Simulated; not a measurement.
Bi$_{2}$S$_{2}$O

Input file:

```
crystal:
  lattice:
    - [3.95410139, 0.0, 0.0]
    - [0.0, 3.95410139, 0.0]
    - [0.0, 0.0, 14.05057958]
  atoms:
    - { symbol: Bi, position: [0.0, 0.5, 0.86649583] }
    - { symbol: Bi, position: [0.5, 0.0, 0.13350417] }
    - { symbol: Bi, position: [0.5, 0.0, 0.58909314] }
    - { symbol: Bi, position: [0.0, 0.5, 0.41090686] }
    - { symbol: S, position: [0.5, 0.0, 0.89431341] }
    - { symbol: S, position: [0.0, 0.5, 0.10568659] }
    - { symbol: S, position: [0.0, 0.5, 0.68748752] }
    - { symbol: S, position: [0.5, 0.0, 0.31251248] }
    - { symbol: O, position: [0.0, 0.0, 0.5] }
    - { symbol: O, position: [0.5, 0.5, 0.5] }
basis:
  ecutwfc: 420
kpoints:
  mp_grid: { grid: [8, 8, 2] }
hamiltonian:
  xc: pbesol
scf:
  occupations: { method: gaussian, width: 0.02 }
output:
  forces: true
  stress: true
  eigenvalues: true
  populations: true
  write_density: true
  write_potential: true
  elf: true
  volumetric_format: npy
```

Run with:

```sh
dft run input.yaml --threads 2 --pin off --max-ram 5120MiB --backend cpu --events-out ev --progress --plain --runs-dir out
```

Below, planes, directions and counts refer to the conventional cell (a = 3.95 Å, b = 3.95 Å, c = 14.05 Å, α = 90.00°, β = 90.00°, γ = 90.00°).

Space group P4/nmm; a structure from a database of computed crystals, not necessarily the ambient phase.

Level of theory: DFT PBEsol, scalar-relativistic, plane waves, PAW.

Question: What will maps of the valence pseudo-density and electron localisation function show?

Answer: Bi–O (2.34 Å): the density is about 0.47 e/Å³ at the midpoint; the ELF peaks at about 0.85 in the valence shell of O, 0.6 Å from its nucleus, and drops to about 0.20 between the two atoms (no shared electron pair shows on this line).
Bi–S (2.52 Å): ρ is about 0.54 e/Å³ halfway; the ELF peaks at about 0.80 in the valence shell of S, 0.8 Å from its nucleus, and is about 0.45 at the midpoint.

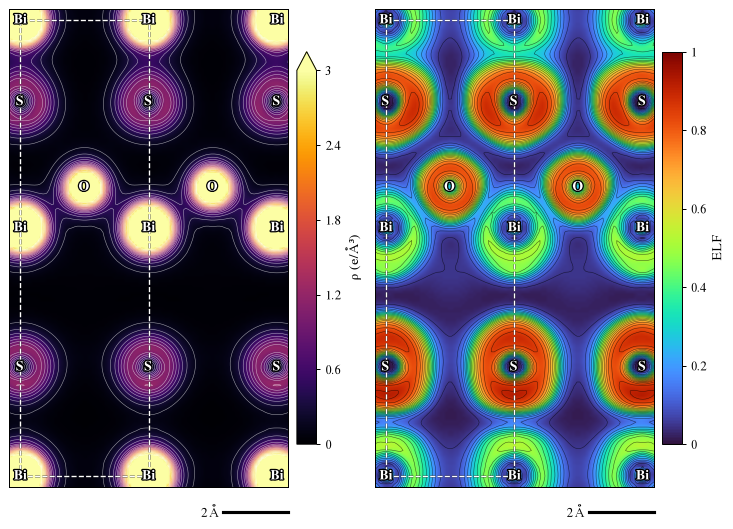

Computed valence pseudo-density and electron localisation function on the (100) plane of the conventional cell, in this order. 

Core electrons are frozen (PAW), and the valence fields are smoothed inside the atomic spheres.

Time and hardware: a run of the PBEsol single point behind this (10 atoms in its input) needed 12 s of wall time on 2 threads of Arm Neoverse V2, with a peak memory of 0.64 GiB. The host was shared, so the time is rough. The program was a development build.
